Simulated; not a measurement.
Consider H5NO.

```yaml
crystal:
  lattice:
    - [5.08541, 0.00000, 0.00000]
    - [0.00000, 6.19599, 0.00000]
    - [0.00000, 0.00000, 7.83453]
  atoms:
    - { symbol: H, position: [0.75084, 0.71571, 0.36168] }
    - { symbol: H, position: [0.74254, 0.69905, 0.56357] }
    - { symbol: H, position: [0.42055, 0.42303, 0.37430] }
    - { symbol: H, position: [0.76000, 0.30382, 0.59396] }
    - { symbol: H, position: [0.09619, 0.42187, 0.37606] }
    - { symbol: H, position: [0.74916, 0.28429, 0.86168] }
    - { symbol: H, position: [0.75746, 0.30095, 0.06357] }
    - { symbol: H, position: [0.40381, 0.57813, 0.87606] }
    - { symbol: H, position: [0.74000, 0.69618, 0.09396] }
    - { symbol: H, position: [0.07945, 0.57697, 0.87430] }
    - { symbol: H, position: [0.24254, 0.80095, 0.43643] }
    - { symbol: H, position: [0.25084, 0.78429, 0.63832] }
    - { symbol: H, position: [0.92055, 0.07697, 0.62570] }
    - { symbol: H, position: [0.26000, 0.19618, 0.40604] }
    - { symbol: H, position: [0.59619, 0.07813, 0.62394] }
    - { symbol: H, position: [0.24916, 0.21571, 0.13832] }
    - { symbol: H, position: [0.25746, 0.19905, 0.93643] }
    - { symbol: H, position: [0.57945, 0.92303, 0.12571] }
    - { symbol: H, position: [0.90381, 0.92187, 0.12394] }
    - { symbol: H, position: [0.24000, 0.80382, 0.90604] }
    - { symbol: N, position: [0.74174, 0.83637, 0.16376] }
    - { symbol: N, position: [0.75826, 0.16363, 0.66376] }
    - { symbol: N, position: [0.24174, 0.66363, 0.83624] }
    - { symbol: N, position: [0.25826, 0.33637, 0.33624] }
    - { symbol: O, position: [0.76210, 0.61007, 0.46157] }
    - { symbol: O, position: [0.73790, 0.38993, 0.96157] }
    - { symbol: O, position: [0.26210, 0.88993, 0.53843] }
    - { symbol: O, position: [0.23790, 0.11007, 0.03843] }
```

Space group P2₁2₁2₁; a structure from a database of computed crystals, not necessarily the ambient phase; not relaxed (largest force 0.3 eV/Å).

Level of theory: DFT, PBE, plane-wave PAW, default files, scalar-relativistic.

Q: What can the converged valence pseudo-density and electron localisation function tell about the bonding?

A: O–H (0.98 Å): ρ at the midpoint is about 3.7 e/Å³; the ELF climbs to about 1 towards the hydrogen, as it does in any bond to H (an ordinary covalent bond to hydrogen).
N–H (1.03 Å): ρ is about 2.8 e/Å³ halfway; the ELF climbs to about 1 towards the hydrogen; an ordinary covalent bond to hydrogen.
O–H (1.02 Å): ρ at the midpoint is about 3.5 e/Å³; the ELF climbs to about 0.95 towards the hydrogen (a covalent bond by its length).

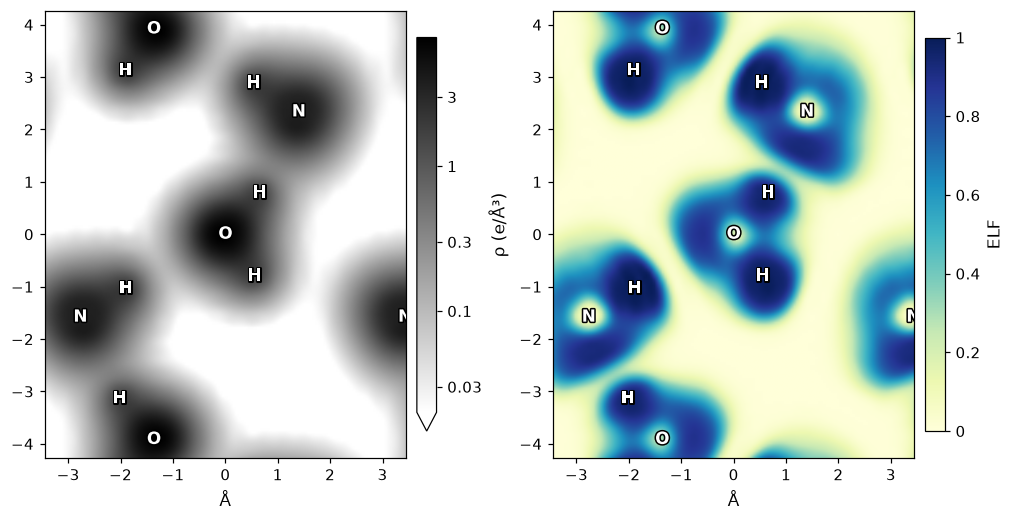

Computed valence pseudo-density and electron localisation function on the (100) plane of the conventional cell, in this order. 

Core electrons are frozen (PAW), and the valence fields are smoothed inside the atomic spheres.

Time and hardware: the run behind this (28 atoms in its input) took 40 s (wall time) on one thread of Arm Neoverse V1. Launch command: `dft run input.yaml --threads 1 --pin off --max-ram 2560MiB --backend cpu --events-out ev --progress --plain --runs-dir out`. The host was shared with other jobs. The program was a development build.
